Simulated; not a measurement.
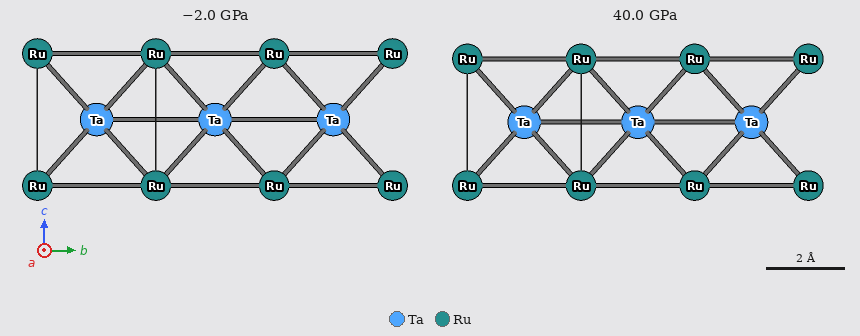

Crystalline TaRu (set up in P4/mmm), relaxed (cell and atoms) at several target pressures. The picture shows the first and the last member. A ball-and-stick model of the cell of the calculation, repeated 1 × 3 × 1 with one cell outlined, seen along the a axis.

Computed with an electronic-structure code: DFT r2SCAN, scalar-relativistic, plane waves, PAW. Settings: plane-wave cutoff 500 eV; k-point mesh 14 × 14 × 12; occupations gaussian; smearing width 0.1 eV; no spin polarisation; cell and atoms relaxed; force threshold 0.008 eV/Å.

| pressure (GPa) | volume (Å³/atom) | a (Å) | c (Å) |
| --- | --- | --- | --- |
| −2.0 | 15.835 | 3.051 | 3.402 |
| 0.0 | 15.716 | 3.043 | 3.394 |
| 2.0 | 15.602 | 3.037 | 3.384 |
| 5.0 | 15.438 | 3.026 | 3.373 |
| 10.0 | ? | ? | ? |
| 20.0 | 14.734 | 2.979 | 3.320 |
| 40.0 | 13.997 | 2.929 | 3.264 |

> One row is withheld. What does the calculation give there?

Murnaghan's form V = V₀(1 + B′P/B₀)^(−1/B′), with V₀ = 15.716 Å³ from the row at zero pressure, fits the other rows with B₀ = 271 GPa and B′ = 4.02 (largest miss 0.002 Å³). At 10.0 GPa it gives 15.716 × (1 + 4.02 × 10.0/271)^(−1/4.02) = 15.184 Å³ per atom. The calculation gives 15.185 Å³/atom (a = 3.009 Å, c = 3.354 Å). The estimate is 0.001 Å³/atom too low. From the first member to the last: Ta–Ta 3.402 → 3.264 Å, Ta–Ta 3.051 → 2.929 Å, Ru–Ru 3.051 → 2.929 Å.

The whole series:

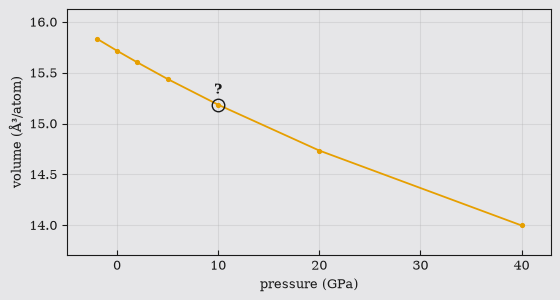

Whether another phase lies lower wasn't checked.

Timing: 7 of the runs behind this (inputs of 2 atoms) took 2.1 to 3.7 min of wall time each (median 2.5 min), on one thread of Arm Neoverse N1 or Intel Xeon at 2.5 GHz (Skylake/Cascade Lake). For example: r2SCAN cell relaxation, 2.9 min. Launch command: `dft run input.yaml --threads 1 --pin off --max-ram 2560MiB --backend cpu --events-out ev --progress --plain --runs-dir out`. The hosts were shared, and the program was a development build.
